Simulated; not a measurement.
Input

```
crystal:
  lattice:
    - [1.5074960171, 0.8703532365, 2.4989095439]
    - [-1.5074960171, 0.8703532365, 2.4989095439]
    - [0.0, -1.7407064631, 2.4989095439]
  atoms:
    - { symbol: Fe, position: [0.0, 0.0, 0.0], spin: 3.0 }
    - { symbol: O, position: [0.5, 0.5, 0.5] }
hamiltonian:
  xc: pbe
  pseudopotentials: { kind: paw }
magnetization:
  spin_polarized: true
kpoints:
  mp_grid: { grid: [11, 11, 11] }
scf:
  occupations: { method: fermi_dirac, width: 0.05 }
output:
  forces: true
  stress: true
  eigenvalues: true
  write_density: true
  write_potential: true
  elf: true
  volumetric_format: npy
```

Command:

```sh
dft run input.yaml --threads 2 --pin off --max-ram 5632MiB --backend cpu --events-out ev --progress --plain --runs-dir out
```

Below, planes, directions and counts refer to the conventional cell (a = 3.01 Å, b = 3.01 Å, c = 7.50 Å, α = 90.00°, β = 90.00°, γ = 120.00°).

Space group R-3m; computed pressure about 3 GPa in this cell; spin-polarised.

These are results of Kohn-Sham DFT of a periodic cell, PBE, built-in PAW, not measurements.

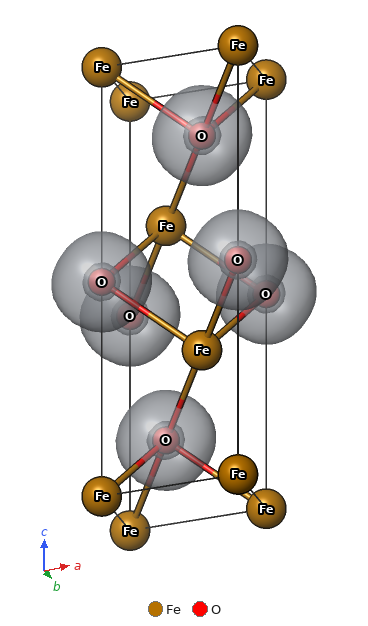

FeO. Isosurface of the electron localisation function at 0.65 (grey), seen at an oblique angle. Core shells and regions of very low density are left out. Sticks mark near contacts.

**Describe the localisation domains.**

At this value the surface marks out three regions wrapped around O (the valence shell of each), counted in one cell of 6 atoms. Regions shared between cells count once. Along the contacts the grid gives the following. Fe–O (2.14 Å): the ELF peaks at about 0.80 in the valence shell of O, 0.6 Å from its nucleus, and is about 0.15 at the midpoint; no shared electron pair shows on this line.
